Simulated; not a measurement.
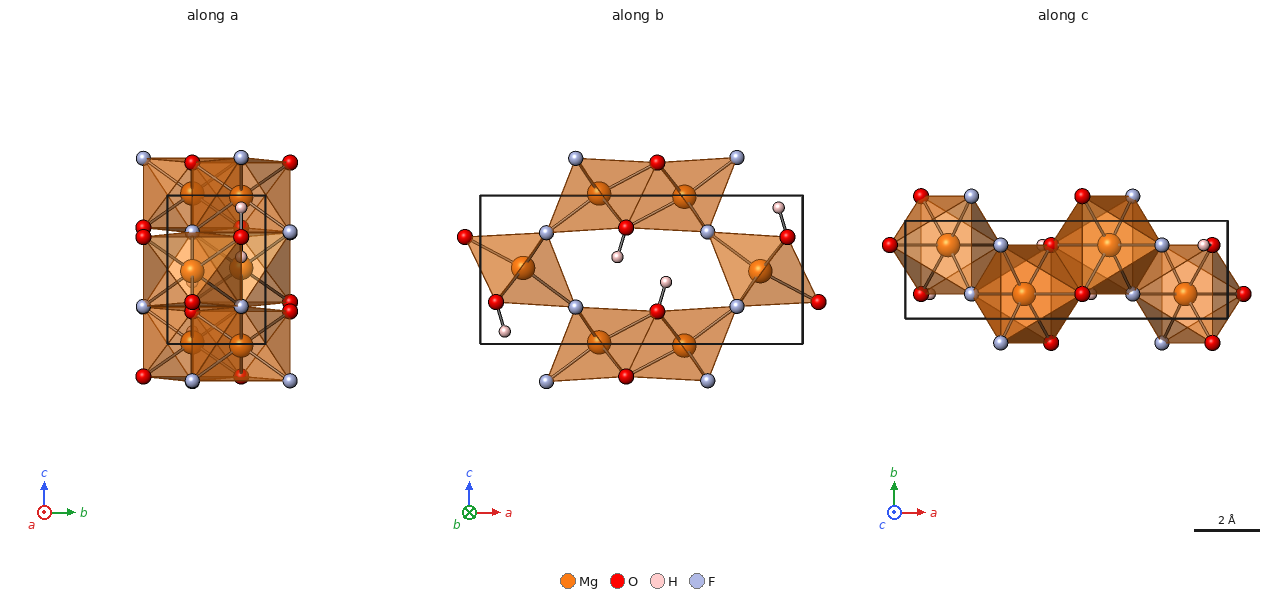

We look at a polyhedral model of the crystal along the a axis, along the b axis and along the c axis. Thin lines show the conventional unit cell, with boundary atoms drawn in all their periodic places. A few atoms beyond the faces are included.

Unit-cell dimensions: a = 10.07 Å, b = 3.05 Å, c = 4.65 Å, α = 90.00°, β = 90.00°, γ = 90.00°.

Pairs joined by sticks: F–Mg up to 2.54 Å, H–O up to 1.27 Å, Mg–O up to 2.58 Å (cut-off distances).

The composition is MgHOF.

**Identify the space group.**

Pnma (No. 62), with Mg on 4c, O on 4c, H on 4c and F on 4c.

**Describe the coordination of Mg.**

Each Mg has three O and three F in a distorted octahedral arrangement (about 2.0 Å to O, 2.0 Å to F).

**What is the topology of the bonding, in broad terms?**

The bonds build a three-dimensional framework.

Provenance: a structure as deposited in the Crystallography Open Database, scaled to 98.3 % of the listed volume; not relaxed. A calculation with the program used it as input.

At this level of theory the cell isn't at rest (compressed, at 5 GPa and force components up to 0.6 eV/Å), so its distances can differ from those at equilibrium, the more so the softer the solid.

Timing: the run behind this (16 atoms in its input) took 2.2 min on one thread of Arm Neoverse V2. Launch command: `dft run input.yaml --threads 1 --pin off --max-ram 2560MiB --backend cpu --events-out ev --progress --plain --runs-dir out`. The host was shared, and the program was a development build.
